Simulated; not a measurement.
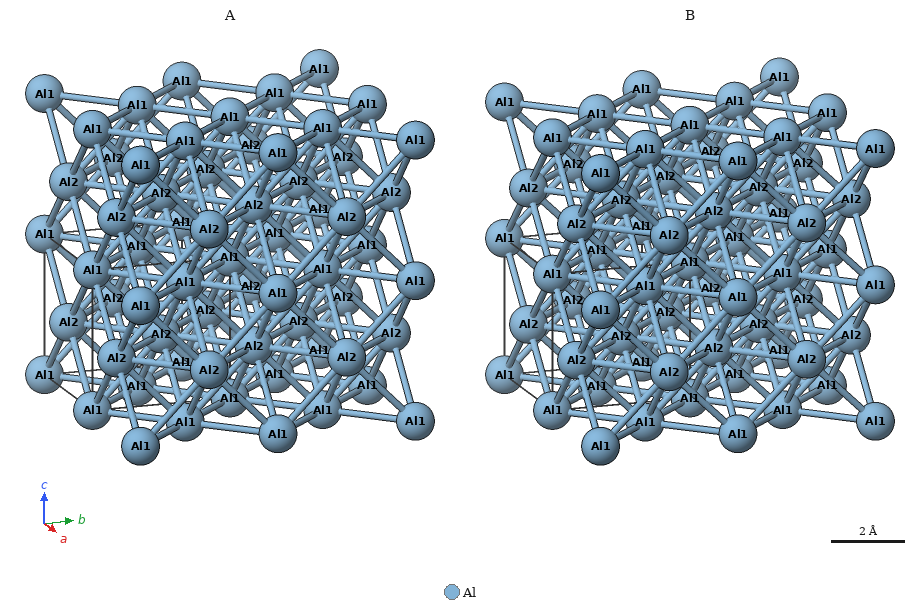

Two geometries of a crystal of Al (set up in Fm-3m): one is the relaxed structure, the other was perturbed away from it. Style: ball-and-stick. Shown: the conventional cell (2 times the calculation's cell), repeated 2 × 2 × 2 with one cell outlined, slightly off an axis. Lengths and directions refer to the drawn axes.

The calculation used DFT PBEsol, scalar-relativistic, plane waves, PAW. (plane-wave cutoff 420 eV; k-point mesh 18 × 18 × 14; occupations gaussian; smearing width 0.1 eV; no spin polarisation)

> Which is the distorted one, and what does the distortion cost?

Structure B is the perturbed one. Strain along c alone, −3.0 %, is applied. Symmetry leaves the atoms no freedom, so this is a single point. The energy rises by 6.9 meV per atom. The pressure goes from −0.1 to 2.8 GPa. The principal stresses (compression positive) are 4.1 GPa along c and 2.1 GPa across it. All forces vanish by symmetry. Some distances before and after: Al–Al 2.839 → 2.797 to 2.839 Å. The space group (tolerance 0.01 Å) goes from Fm-3m (No. 225) to I4/mmm (No. 139).

Cost: of two of the runs behind this (PBEsol single point; inputs of 2 atoms), the shorter needed 5.1 s of wall time and the longer 5.3 s, on one thread of Arm Neoverse V1 or Intel Xeon Platinum 8488C (Sapphire Rapids). The hosts were shared, so the times are rough. The program was a development build.
